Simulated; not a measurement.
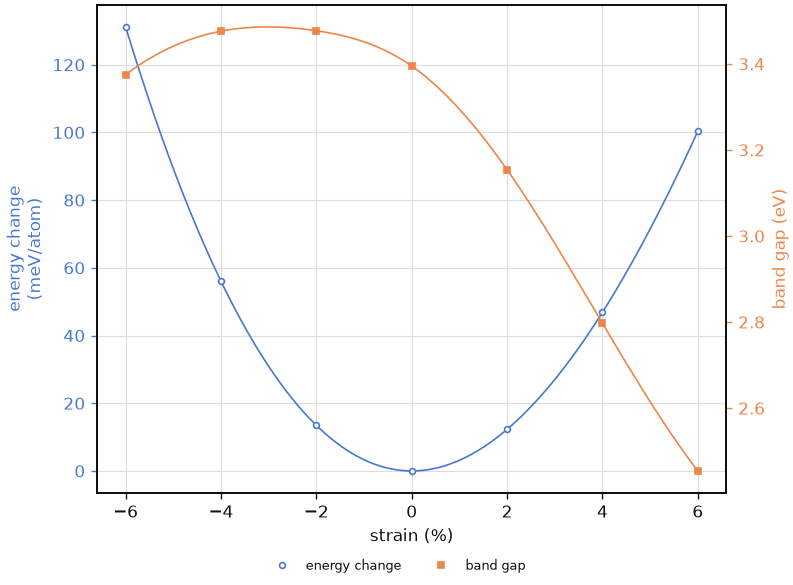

Energy change and band gap against strain for AlGaN₂, space group P3m1 (No. 156).

The energy rises on both sides of the starting structure, which is therefore the lowest of these points. The energy change is 131 meV/atom at strain −6 % and 100 meV/atom at 6 %; the lowest computed point is at strain 0 % (0 meV/atom), in a single well. The band gap stays open and runs from 3.375 eV at strain −6 % to 2.454 eV at 6 %, with its largest value, 3.477 eV, at −2 %.

Calculation: energy, stress and cell of a relaxed crystal along a series of strains, atoms and what the cell freedom names relaxed within the symmetry; plane waves with PAW datasets, Γ-centred k mesh; energies extrapolated to zero smearing. Level: r2SCAN, no spin polarisation.

- wave cutoff: 500 eV
- k mesh: 12×12×6
- occupations: Gaussian
- smearing width: 0.02 eV
- strain kind: biaxial in the ab plane
- cell freedom: length and tilt of c free

Cell as given: a = 3.143 Å, b = 3.143 Å, c = 5.093 Å, α = 90.00°, β = 90.00°, γ = 120.00°; 4 atoms.

One of the inputs:
```
crystal:
  lattice:
    - [3.1433640906, 0.0, 0.0]
    - [-1.5716820453, 2.7222331558, 0.0]
    - [0.0, 0.0, 5.0930501092]
  atoms:
    - { symbol: Al, position: [0.0, 0.0, 0.9993125558] }
    - { symbol: Ga, position: [0.6666666667, 0.3333333333, 0.4973012058] }
    - { symbol: "N", position: [0.6666666667, 0.3333333333, 0.1122040995] }
    - { symbol: "N", position: [0.0, 0.0, 0.6275821489] }
basis:
  ecutwfc: 500
kpoints:
  mp_grid: { grid: [12, 12, 6] }
hamiltonian:
  xc: r2scan
scf:
  occupations: { method: gaussian, width: 0.02 }
output:
  forces: true
  stress: true
  eigenvalues: true
```

Run as:
```bash
dft run input.yaml --threads 1 --pin off --max-ram 2560MiB --backend cpu --events-out ev --progress --plain --runs-dir out
```

Wall-clock times with 4 atoms in the input: r2SCAN single point, 16 s; r2SCAN cell relaxation (6 runs), 95 s to 2 min each. They ran on one thread of Arm Neoverse V1. The times give a sense of scale, and aren't a controlled comparison. The hosts were shared with other jobs. The program was a development build.
